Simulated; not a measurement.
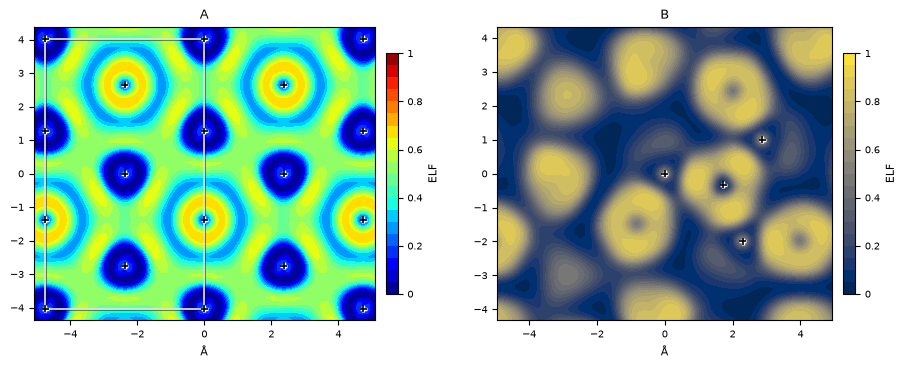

The electron localisation function of 2 systems, each on a plane through atoms (crosses mark nuclei in the plane).

Level of theory: DFT PBE, scalar-relativistic, plane waves, PAW.

System 1: Al2Ru, the (001) plane of the conventional cell. Space group Fddd; a structure from a database of computed crystals, not necessarily the ambient phase; computed without spin polarisation.

System 2: Si3N4, the (111) plane of the conventional cell. Space group I-43d.

Match each panel to its system.

Panel A is system 1, Al2Ru: the plane holds Al and Ru. Al–Ru (2.65 Å): the ELF is about 0.40 at the midpoint. Panel B is system 2, Si3N4: the plane holds Si and N. Si–N (1.76 Å): the ELF peaks at about 0.90 between the atoms, as expected for a polar covalent bond.

Time and hardware: of two timed runs behind this (inputs of 6 to 14 atoms), the shorter needed 22 s of wall time and the longer 5.8 min, on 1 to 4 threads of AMD EPYC 7571 or Intel Xeon at 2.7 GHz. The hosts were shared with other jobs. The program was a development build.
